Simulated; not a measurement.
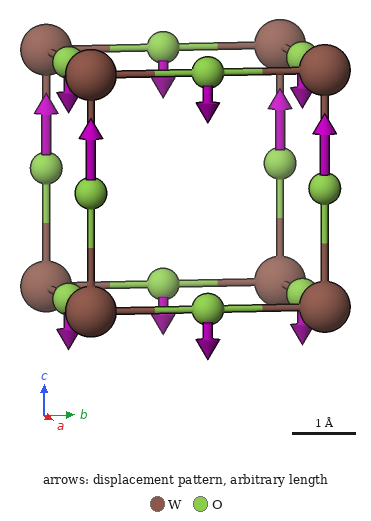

One vibrational mode of solid WO3 at the zone centre. The purple arrows are the displacements of the atoms (eigenvector over the root of the mass), of arbitrary overall length and sign. A ball-and-stick model of the cell of the calculation, seen slightly off an axis.

Level of theory: DFT PBE, scalar-relativistic, plane waves, PAW. Settings: plane-wave cutoff 420 eV; k-point mesh 8 × 8 × 8; occupations gaussian; smearing width 0.05 eV; no spin polarisation.

Frequencies are those without the non-analytic (LO–TO) term.

**Describe the mode and give its frequency.**

This is the T₁u mode (triply degenerate; one member of the set is drawn) at 553 cm⁻¹, the highest optical level (1 lower level is imaginary, so the structure is unstable), infrared-active by symmetry. The W atoms hardly move; all motion is along c; it stretches the shortest O–W bonds (1.91 Å).

Run time: the PBE phonon run behind this took 44 s on 2 threads of Arm Neoverse V1, with a peak memory of 0.47 GiB. The host was shared with other jobs. The program was a development build.
